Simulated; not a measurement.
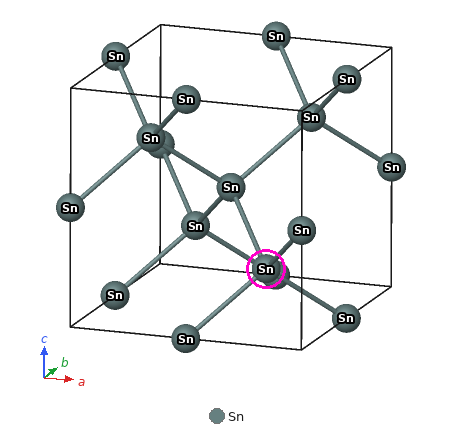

View slightly off an axis, drawn as a ball-and-stick model. Atoms at the boundary of the drawn cell (a repeat of the simulation cell) (the box) are drawn once for each face, edge or corner they touch.

Lattice: a = 6.565 Å, b = 6.565 Å, c = 6.565 Å, α = 89.59°, β = 89.59°, γ = 90.00°.

**What is the cell content?**

8 (tin), counting shared atoms by their share.

**Name the atom inside the ring and give its neighbours.**

It is a tin atom, bonded to four Sn in a tetrahedral arrangement at about 2.8 Å.

**How do the bonded atoms link up through the crystal?**

The bonds build a three-dimensional framework.

**If the small displacements are ignored, what structure is it?**

Strictly the space group is C2/m (No. 12, within 0.01 Å). It is a distorted form of a face-centred cubic structure, space group Fd-3m (No. 227) within 0.25 Å: diamond.

The model was built from a structure listed in the Materials Project. Later steps of the study changed the cell or its atoms. It was set up as input for a calculation with the program.

Run time: the r2SCAN relaxation behind this (4 atoms in its input) was stopped at its time limit after 14 min of wall time on one thread of AMD EPYC (Zen 3), with a peak memory of 1.7 GiB. The host was shared, and the program was a development build.
